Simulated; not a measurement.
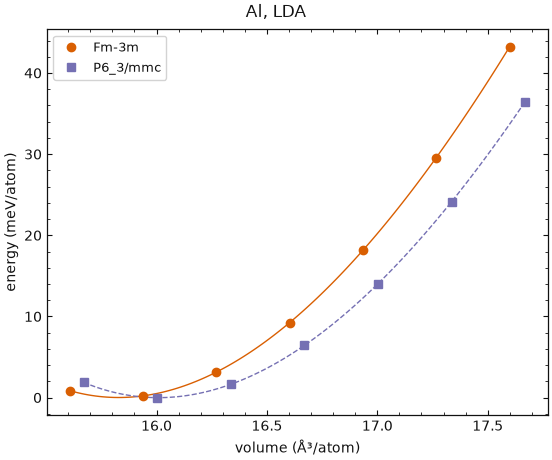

The plot gives the computed energy against volume, with one curve for each structure, for Al. Each energy curve has its own zero, so the curves don't rank the structures.

Method: all-electron LAPW DFT, no spin polarisation; energies at scaled volumes of the given cell, shape and fractions fixed, counted from the fit's minimum, third-order Birch-Murnaghan fit. Level: LDA.

occupations Fermi–Dirac; smearing width 0.05 eV; potentials all electron LAPW, scalar relativistic.

Settings that differ: Fm-3m: k mesh 11×11×11; P6_3/mmc: k mesh 11×11×6.

The numbers behind the figure:

Fm-3m:
```
volume (Å³/atom)  energy (meV/atom)
           15.61               0.84
           15.94               0.21
           16.27               3.13
           16.60               9.23
           16.93              18.16
           17.27              29.58
           17.60              43.22
```

P6_3/mmc:
```
volume (Å³/atom)  energy (meV/atom)
           15.67               1.90
           16.00               0.00
           16.34               1.64
           16.67               6.42
           17.00              14.02
           17.34              24.13
           17.67              36.46
```

Timing: of two timed runs behind this (LDA equation of state), the shorter needed 17 s of wall time and the longer 30 s, on one thread of AMD EPYC 7R43 (Zen 3) or Intel Xeon at 2.7 GHz. The hosts were shared, so the times are rough. The program was a development build.
